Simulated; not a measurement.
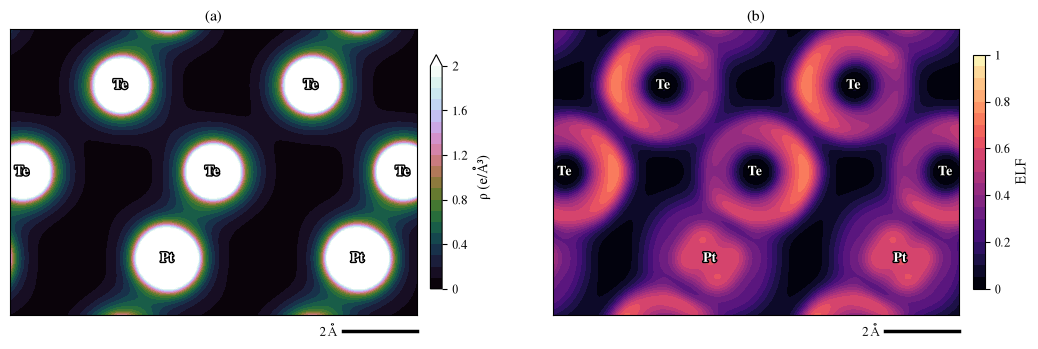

Figure 1: Te₂Pt. (a) valence pseudo-density; (b) electron localisation function on the (110) plane of the conventional cell.

Space group P-3m1; changed on purpose from its base cell (shift of Te1 along [0 0 1], its symmetry partners moved alike: -0.108 A in the relaxed cell; volume per atom at fixed shape 24.2588); not relaxed (largest force 1.3 eV/Å); computed pressure about 5 GPa in this cell; PAW files of the earlier set (soft_1).

All numbers below come from DFT PBEsol, scalar-relativistic, plane waves, PAW.

Core electrons are frozen (PAW), and the valence fields are smoothed inside the atomic spheres.

Input file:

```
crystal:
  lattice:
    - [4.0443793859, 0.0, 0.0]
    - [-2.0221896929, 3.5025352907, 0.0]
    - [0.0, 0.0, 5.13756163]
  atoms:
    - { symbol: Te, position: [0.3333333333, 0.6666666667, 0.2410642672] }
    - { symbol: Te, position: [0.6666666667, 0.3333333333, 0.7589357328] }
    - { symbol: Pt, position: [0.0, 0.0, 0.0] }
basis:
  ecutwfc: 420
kpoints:
  mp_grid: { grid: [12, 12, 8] }
hamiltonian:
  xc: pbesol
  pseudopotentials: { kind: paw, paw: { folder: soft_1 } }
scf:
  occupations: { method: gaussian, width: 0.15 }
output:
  forces: true
  stress: true
  eigenvalues: true
  write_density: true
  write_potential: true
  elf: true
  volumetric_format: npy
```

Command:

```sh
dft run input.yaml --threads 1 --pin off --max-ram 2048MiB --backend cpu --events-out ev --progress --plain --runs-dir out
```

Below, planes, directions and counts refer to the conventional cell (a = 4.04 Å, b = 4.04 Å, c = 5.14 Å, α = 90.00°, β = 90.00°, γ = 120.00°).

Q: Interpret the plot.

A: The section cuts through Te and Pt sites. Te–Pt (2.64 Å): ρ is about 0.53 e/Å³ halfway; the ELF is about 0.50 at the midpoint. Between the atoms the lowest density in this plane is 0.02 e/Å³. The features right at Pt lie inside the PAW spheres, where the map follows smoothed inner orbitals and isn't to be read closely.

Run time: the PBEsol single point behind this (3 atoms in its input) took 6.5 s (wall time) on one thread of AMD EPYC 9R45 (Zen 5), with a peak memory of 0.54 GiB. The host was shared with other jobs. The program was a development build.
